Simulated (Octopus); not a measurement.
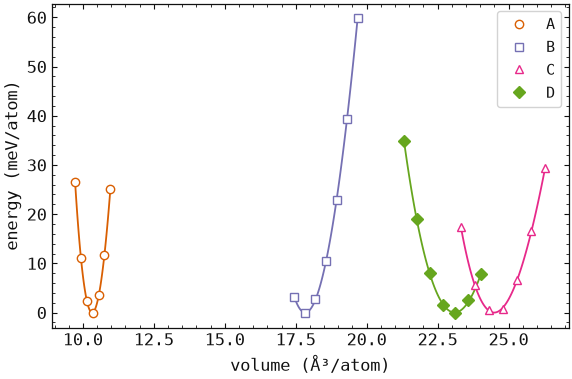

Plotted: energy against volume, with one curve for each compound, for AlAs, CdS, SiC and YN (all in space group F-43m (No. 216)). The labels are replaced by letters.

Calculation (Octopus 16.4): DFT on a real-space grid with pseudopotentials, no spin polarisation; energies at scaled volumes of the given cell, shape and fractions fixed, counted from the fit's minimum, third-order Birch-Murnaghan fit. Level: PBEsol.

- occupations: Fermi–Dirac
- smearing width: 0.05 eV
- potentials: pseudodojo_pbesol

**Which letter stands for which compound?**

A: SiC; B: YN; C: CdS; D: AlAs.

Timing: 31 of the runs behind this (PBEsol equation of state) took 4.6 to 59 min of wall time each (median 6.9 min), on one thread of various AMD EPYC, Arm Neoverse and Intel Xeon processors. Shared hosts.
